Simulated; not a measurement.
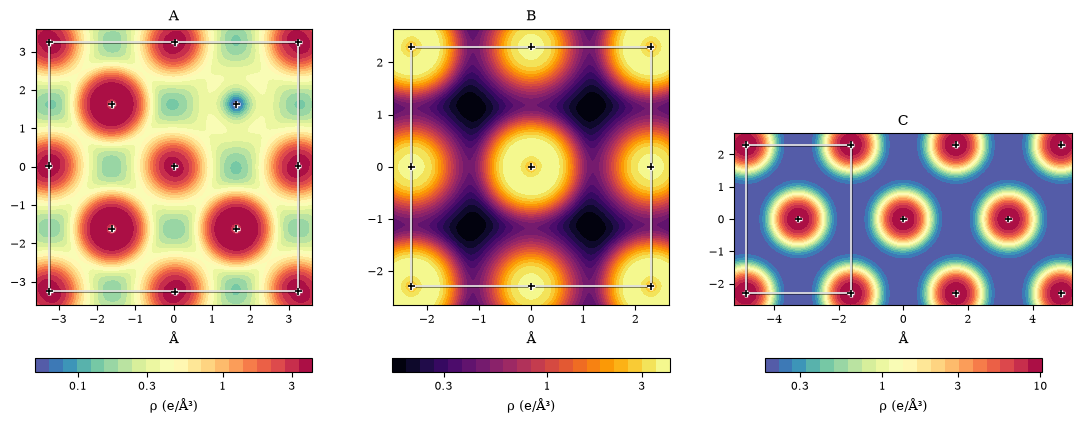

The valence pseudo-density of 3 systems, each on a plane through atoms (crosses mark nuclei in the plane).

Method: DFT PBE, scalar-relativistic, plane waves, PAW.

System 1: Ti, the (011̄) plane of the conventional cell. Space group Im-3m; computed without spin polarisation.

```yaml
crystal:
  lattice:
    - [3.25551, 0.00000, 0.00000]
    - [0.00000, 3.25551, 0.00000]
    - [0.00000, 0.00000, 3.25551]
  atoms:
    - { symbol: Ti, position: [0.00000, 0.00000, 0.00000] }
    - { symbol: Ti, position: [0.50000, 0.50000, 0.50000] }
```

System 2: ZrN, the (100) plane of the conventional cell. Space group Fm-3m; a structure from a database of computed crystals, not necessarily the ambient phase; computed without spin polarisation.

```cif
data_structure
_symmetry_space_group_name_H-M 'P 1'
_symmetry_Int_Tables_number 1
_cell_length_a 4.5946
_cell_length_b 4.5946
_cell_length_c 4.5946
_cell_angle_alpha 90.000
_cell_angle_beta 90.000
_cell_angle_gamma 90.000
_cell_volume 96.99
loop_
_atom_site_label
_atom_site_type_symbol
_atom_site_fract_x
_atom_site_fract_y
_atom_site_fract_z
_atom_site_occupancy
Zr1 Zr 0.50000 0.00000 0.00000 1
Zr2 Zr 0.00000 0.50000 0.00000 1
Zr3 Zr 0.00000 0.00000 0.50000 1
Zr4 Zr 0.50000 0.50000 0.50000 1
N1 N 0.00000 0.00000 0.00000 1
N2 N 0.50000 0.50000 0.00000 1
N3 N 0.50000 0.00000 0.50000 1
N4 N 0.00000 0.50000 0.50000 1
```

System 3: Zr6SiN8 (cell with a defect), the (011) plane of the calculation cell. 

```yaml
crystal:
  lattice:
    - [0.00000, 4.59460, -4.59460]
    - [4.59460, 4.59460, 0.00000]
    - [4.59460, 0.00000, -4.59460]
  atoms:
    - { symbol: Si, position: [0.25000, 0.75000, 0.25000] }
    - { symbol: Zr, position: [0.75000, 0.75000, 0.25000] }
    - { symbol: Zr, position: [0.75000, 0.25000, 0.25000] }
    - { symbol: Zr, position: [0.25000, 0.75000, 0.75000] }
    - { symbol: Zr, position: [0.25000, 0.25000, 0.75000] }
    - { symbol: Zr, position: [0.75000, 0.75000, 0.75000] }
    - { symbol: Zr, position: [0.75000, 0.25000, 0.75000] }
    - { symbol: N, position: [0.50995, 0.51152, 0.99005] }
    - { symbol: N, position: [0.50995, 0.98848, 0.99005] }
    - { symbol: N, position: [0.99080, 0.50920, 0.99080] }
    - { symbol: N, position: [0.00232, 0.99768, 0.00232] }
    - { symbol: N, position: [0.49768, 0.50232, 0.49768] }
    - { symbol: N, position: [0.50920, 0.99080, 0.50920] }
    - { symbol: N, position: [0.99005, 0.51152, 0.50995] }
    - { symbol: N, position: [0.99005, 0.98848, 0.50995] }
```

Match each panel to its system.

Answer. Panel A is system 3, Zr6SiN8: the plane holds Si, Zr and N. Zr–Si (3.25 Å): the density is about 0.15 e/Å³ at the midpoint. Panel B is system 2, ZrN: the plane holds Zr and N. Zr–N (2.30 Å): the density is about 0.45 e/Å³ at the midpoint. Panel C is system 1, Ti: the plane holds Ti. Ti–Ti (2.82 Å): ρ at the midpoint is about 0.19 e/Å³.

Wall time of the runs: PBE cell relaxation (2 runs), 6.7 to 14 s each on 1 to 2 threads of Arm Neoverse V1; PBE relaxation (15 atoms), 17 s on 4 threads of Intel Xeon Platinum 8488C (Sapphire Rapids). Launch command of the longest: `dft run input.yaml --threads 4 --pin off --max-ram 8192MiB --backend cpu --events-out ev --progress --plain --runs-dir out`. Each time covers all that its run computed. The hosts were shared with other jobs. The program was a development build.
